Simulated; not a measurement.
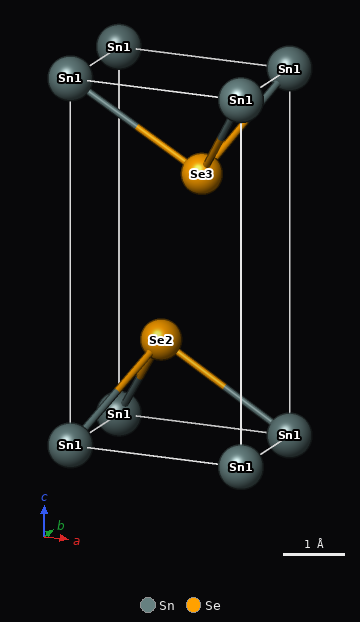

**Figure 1.** The input geometry (ball-and-stick view of the cell of the calculation, seen slightly off an axis; atoms are numbered from 1 in the order of the input). An atom can appear more than once, as a periodic image. Near neighbours in the periodic cell (some may lie outside the picture): Sn has 6 Se at 2.65 to 2.71 Å; Se has 3 Sn at 2.65 to 2.71 Å.

**SnSe$_{2}$: single-point calculation**

SnSe$_{2}$ (Cm, 3 atoms in the cell), computed with DFT r2SCAN, scalar-relativistic, plane waves, PAW, no spin polarisation.

The structure derives from an entry of the Crystallography Open Database. It belongs to a series of runs on one base structure; here: all Se atoms moved +0.037 Å, as atom 2 along Cartesian [0 1 0]. Figures and captions count atoms from 1; the log counts them from 0 in places.

## Output
```
Engine: dft, x86_64-unknown-linux-gnu
Pseudopotentials: kind: paw
Pseudopotential: Sn, paw, valence charge 14, recommended cutoff 500 eV (meta_gga), Sn.paw
Pseudopotential: Se, paw, valence charge 16, recommended cutoff 500 eV (meta_gga), Se.paw
Functional definition: r2SCAN
  parameter k0 = 0.174
  parameter k1 = 0.065
  parameter a1 = 4.9479
  exchange = r2scan_x(k0 = k0, k1 = k1, a1 = a1)
  correlation = r2scan_c
Crystal: 3 atoms, lattice volume = 77.191 Å³
Basis set: ecut = 500 eV, 1949 PW (Γ), exchange–correlation on 120×120×180 points (64 copies of the dense FFT grid, shifted against one another)
Bands: 28, of which v1, the nominal top of the filled ones, is band 23 counted from 1 (22 counted from 0)
Symmetry: 2 space group operations
Space group: Cm (ITA 8), of the structure as read, at distance tolerance 4.3e-5 Å
k-points: 242 of 864 (time reversal used)
Non-local potential: Sn, projectors of the file, l = 0: 2, l = 1: 2, l = 2: 2, l = 3: 2
Non-local potential: Se, projectors of the file, l = 0: 2, l = 1: 2, l = 2: 3, l = 3: 1
PAW form: soft (Blöchl's): semilocal exchange-correlation on the pseudo side does not see the compensation charge
PAW frozen core: Sn, regenerated for the run's functional (the file was generated under x = pbe(κ = 0.804, μ = 0.2195149727645171), c = pbe(β = 0.06672455060314922))
PAW frozen core: Se, regenerated for the run's functional (the file was generated under x = pbe(κ = 0.804, μ = 0.2195149727645171), c = pbe(β = 0.06672455060314922))
PAW one-centre angular grid: Sn, 590 points (default); XC on 249 of its mesh's 2787 points in the sphere
PAW one-centre angular grid: Se, 590 points (default); XC on 160 Gauss nodes
Initial density: superposition of atomic densities (neutral atoms: chi_scale 0, normalization atom), corrected by the library's trained network
Initial wavefunctions: pseudopotential atomic-orbital guess
Functional: x = r2scan, c = r2scan; τ floored in thin density (d = 2e-4 eV/Å³)
SCF iter   1: F=—  HF=-16996.104856 eV  |F-HF|=—  |Δ(HF+E_count)|=         —  Δρ=6.55e-3  dr2=5.24e-2  dr2_τ=8.20e-3  ethr=1.77e-3  ⟨swp⟩=6.4  Hψ=30065  notcnv=0
preconditioner: auto → Resta (q_TF=auto, 2.503 Å⁻¹)  ε∞=2.6  [insulator: Δε(μ)=1.053 eV  Ē_g=17.028 eV  σ=0.050 eV  W_gap=1.00  n_scr=22 (ndim 8)  ℏωp=21.6 eV  f_vac=0.079  D(μ)=0.00/eV (n_scr^D=0)  ε∞_Penn≈2.6]
SCF iter   2: F=—  HF=-16996.122965 eV  |F-HF|=—  |Δ(HF+E_count)|=   1.81e-2  Δρ=3.08e-3  dr2=5.57e-3  dr2_τ=2.04e-4  ethr=1.14e-4  ⟨swp⟩=2.4  Hψ=13046  notcnv=0  defer=242
SCF iter   3: F=—  HF=-16996.123280 eV  |F-HF|=—  |Δ(HF+E_count)|=   3.16e-4  Δρ=1.16e-3  dr2=7.21e-4  dr2_τ=1.38e-5  ethr=1.21e-5  ⟨swp⟩=2.9  Hψ=11511  notcnv=0  defer=242
SCF iter   4: F=—  HF=-16996.123350 eV  |F-HF|=—  |Δ(HF+E_count)|=   6.98e-5  Δρ=2.41e-4  dr2=2.51e-5  dr2_τ=1.05e-6  ethr=1.57e-6  ⟨swp⟩=2.1  Hψ=8787  notcnv=0  defer=242
SCF iter   5: F=—  HF=-16996.123361 eV  |F-HF|=—  |Δ(HF+E_count)|=   1.10e-5  Δρ=7.33e-5  dr2=2.52e-6  dr2_τ=6.10e-8  ethr=5.45e-8  ⟨swp⟩=2.0  Hψ=11588  notcnv=0  defer=242
SCF iter   6: F=-16996.123363 eV  HF=-16996.123363 eV  |F-HF|=1.49e-8  |Δ(HF+E_count)|=   1.76e-6  Δρ=6.89e-6  dr2=3.57e-8  dr2_τ=7.21e-10  ethr=2.17e-10  ⟨swp⟩=11.9  Hψ=49643  notcnv=0
SCF 1 converged in 6 iterations: F = -16996.123363 eV  dr2 = 3.57e-8
  greatest PAW one-centre occupation: 1.000 electrons in one spin orbital (limit 2), on the Se atom at site 2 (counted from 0), in its partial waves of l = 2
```

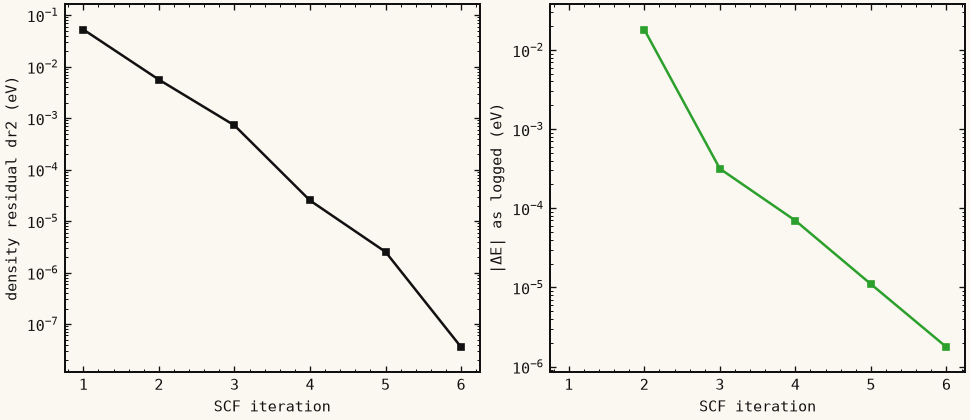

**Figure 2.** Convergence of the self-consistent field: density residual dr2 and size of the energy change against the SCF iteration. The residual falls at every step.

```
SCF converged after 6 iterations
Free energy (F): -16996.123363 eV
Harris-Foulkes:  -16996.123363 eV  (|F-HF|=1.49e-8)
Internal energy: -16996.123363 eV  (E = F + TS)
E sigma→0 (E₀):  -16996.123363 eV
Fermi energy:    8.358223 eV
--- Per-component energies (eV) ---
  E_band       = -895.198476
  E_kinetic    = 426.367841
  E_local      = -6088.073920  (includes V_loc(G=0)·N_el)
  E_nonlocal   = -1222.089466
  E_hartree    = 3122.704628
  E_xc         = -570.364851
  E_vxc        = -314.790416  (∫ρ·V_xc dr)
  E_paw        = -8014.965383  (= ΣΔE_a)
  E_vpaw       = 41.296097  (= ΣTr[D̂ρ^β])
  E_aug_tail   = -0.000416  (compensation charges beyond the density's cutoff)
  E_vtau       = 16.690624  (kinetic-family band-sum trace: ∫τ·v_τ [+ j·A + Jᵃ·Aᵃ] dr)
  E_ewald      = -4646.907575
  E_core_change = -2.794221  (= ΣΔE_core)
  E_smearing   = -0.000000  (= −TS)
  E_closure    = 0.000000  (closes the sum)
  Σ components = -16996.123363   (vs F -16996.123363, Δ=0.00e0)
--- Forces (eV/Å), atoms counted from 1 ---
  atom   1  Sn     0.00000000     0.24224965     0.00052025
  atom   2  Se     0.00000000    -0.11397489     0.45376761
  atom   3  Se    -0.00000000    -0.12828005    -0.45428700
  max |Σ_I F_I| component: 5.29e-6 eV/Å
--- Stress (GPa, compression-positive) ---
        2.882430       0.000000       0.000000
        0.000000       2.918538       0.046493
        0.000000       0.046493       4.230101
  P = ⅓ Tr σ = 3.3437 GPa (33.437 kbar)
--- Band table (eV; the first three rows and the last of 242) ---
  k-point 0: bands = ["-39.7142", "-39.7140", "-39.7133", "-39.7130", "-39.6814", "-39.6813", "-39.6759", "-39.6757", "-39.6637", "-39.6634", "-14.1533", "-14.1527", "-14.1058", "-14.0932", "-14.0930", "-6.6632", "-4.8287", "1.6903", "7.1026", "7.1042", "7.4300", "7.4316", "7.8127", "9.3485", "11.2956", "12.8806", "12.8837", "16.6218"]
  k-point 1: bands = ["-39.7142", "-39.7140", "-39.7133", "-39.7130", "-39.6814", "-39.6813", "-39.6759", "-39.6757", "-39.6637", "-39.6634", "-14.1533", "-14.1527", "-14.1057", "-14.0932", "-14.0930", "-6.6235", "-4.9139", "1.8998", "7.0732", "7.0745", "7.1736", "7.4759", "7.4780", "9.8289", "11.3018", "12.8074", "12.8111", "16.7664"]
  k-point 2: bands = ["-39.7142", "-39.7140", "-39.7133", "-39.7130", "-39.6814", "-39.6813", "-39.6759", "-39.6757", "-39.6636", "-39.6635", "-14.1533", "-14.1527", "-14.1057", "-14.0933", "-14.0930", "-6.5331", "-5.0910", "2.3913", "6.2075", "7.0287", "7.0304", "7.5512", "7.5517", "10.4222", "11.2994", "12.6674", "12.6725", "16.7571"]
  k-point 241: bands = ["-39.7138", "-39.7137", "-39.7128", "-39.7128", "-39.6815", "-39.6813", "-39.6760", "-39.6759", "-39.6632", "-39.6631", "-14.1953", "-14.1530", "-14.1017", "-14.0878", "-14.0684", "-4.9270", "-4.3653", "0.6397", "3.3642", "4.0476", "4.8600", "7.1217", "7.3536", "10.4398", "12.8634", "13.7843", "14.4246", "15.7103"]
```

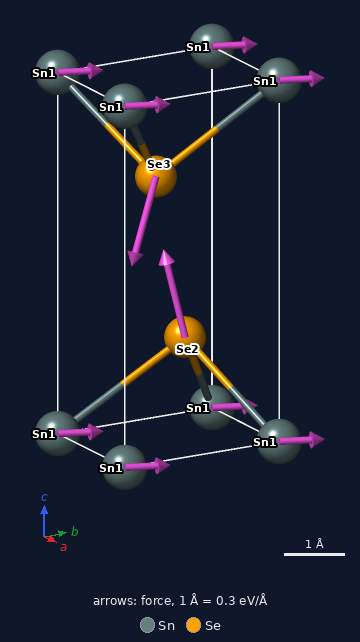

**Figure 3.** Forces on the atoms as pink arrows (ball-and-stick view of the cell of the calculation, seen slightly off an axis; atoms are numbered from 1 in the order of the input). The largest act on Se2, Se3 (0.47 eV/Å); Sn1 (0.24 eV/Å). The geometry is not a stationary point of this energy.

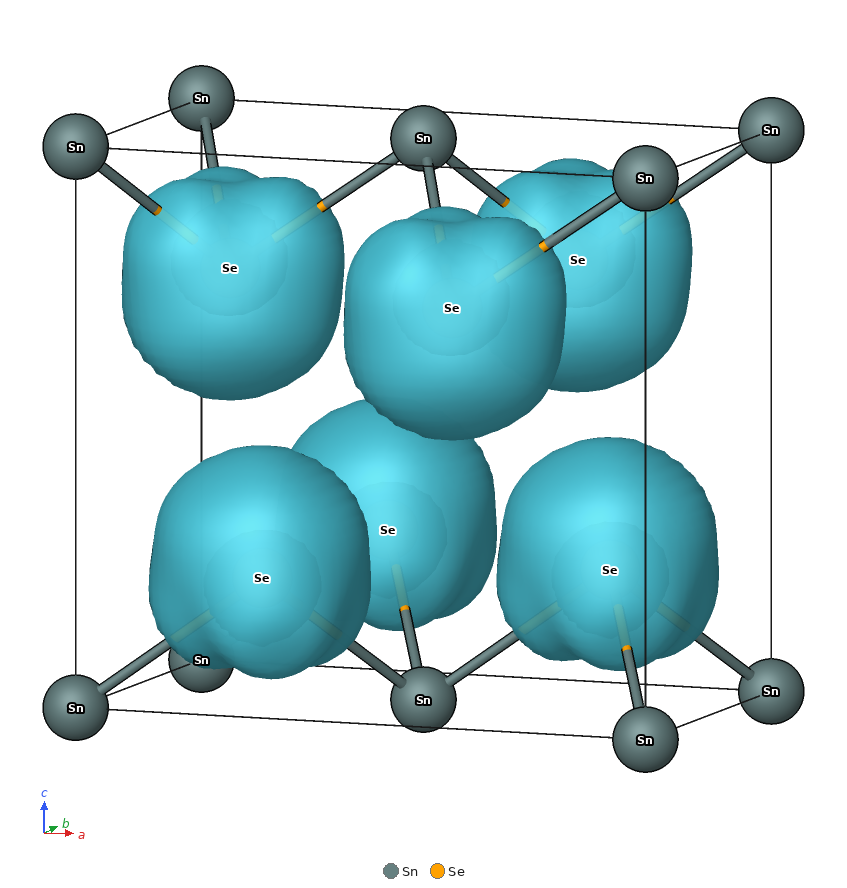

**Figure 4.** Isosurface of the electron localisation function at 0.7 (cyan), seen slightly off an axis. Core shells and regions of very low density are left out. Sticks mark near contacts. The outline is the cell set on symmetry axes. Values along some short contacts: Sn–Se (2.65 Å): the ELF is about 0.65 at the midpoint. Sn–Se (2.70 Å): the ELF is about 0.60 at the midpoint. The fields are those of the smooth PAW valence density.

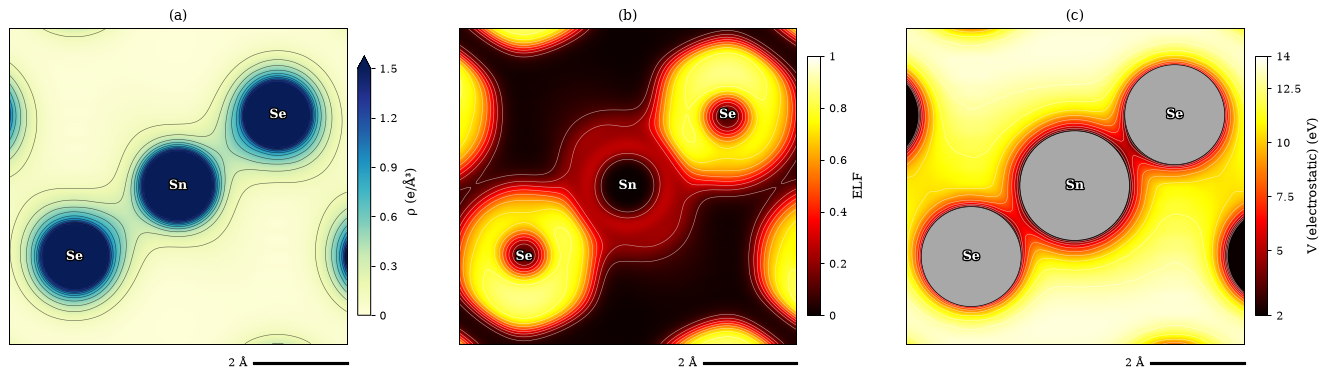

**Figure 5.** (a) valence electron density; (b) electron localisation function; (c) electrostatic potential energy of an electron on the (010) plane of the conventional cell. Grey discs, where drawn, cover atomic cores. The section cuts through Sn and Se sites. Sn–Se (2.65 Å): the density is about 0.44 e/Å³ at the midpoint; the ELF is about 0.65 at the midpoint. Sn–Se (2.71 Å): ρ is about 0.4 e/Å³ halfway; the ELF is about 0.60 at the midpoint. Away from the nuclei the density in this plane falls to 0.009 e/Å³ at its lowest. Outside the cores the potential energy rises away from the atoms and is highest about 2.5 Å from the nearest atoms; outside the discs it spans about 11 eV, and its zero is arbitrary.

The run was set up as follows.

## The input
```yaml
crystal:
  lattice:
    - [3.8109987816, 0.0, 0.0]
    - [-1.9054993908, 3.3004217586, 0.0]
    - [0.0, 0.0, 6.137]
  atoms:
    - { symbol: Sn, position: [0.0, 0.0, 0.0] }
    - { symbol: Se, position: [0.3390144254, 0.6780288509, 0.25] }
    - { symbol: Se, position: [0.6723477588, 0.3446955175, 0.75] }
basis:
  ecutwfc: 500
kpoints:
  mp_grid: { grid: [12, 12, 6] }
hamiltonian:
  xc: r2scan
scf:
  occupations: { method: gaussian, width: 0.05 }
output:
  forces: true
  stress: true
  eigenvalues: true
  write_density: true
  write_potential: true
  elf: true
  volumetric_format: npy
```

Launch command:
```bash
dft run input.yaml --threads 1 --pin off --max-ram 2560MiB --backend cpu --events-out ev --progress --plain --runs-dir out
```

## Results in brief

```json
{"quantity": "outcome", "value": "converged"}
{"quantity": "space group (tolerance 0.01 Å)", "value": "Cm (8)"}
{"quantity": "electrons treated", "value": "46"}
{"quantity": "free energy", "value": "−16996.1234 eV"}
{"quantity": "Fermi energy", "value": "8.358 eV"}
{"quantity": "gap on the k-point mesh", "value": "1.01 eV"}
{"quantity": "pressure", "value": "3.34 GPa"}
{"quantity": "largest force (length of the vector)", "value": "0.472 eV/Å"}
{"quantity": "hardware", "value": "1 thread of Intel Xeon @ 2.70GHz, 189 GiB of memory available, shared host"}
{"quantity": "wall time", "value": "93 s"}
{"quantity": "peak memory", "value": "0.84 GiB"}
```
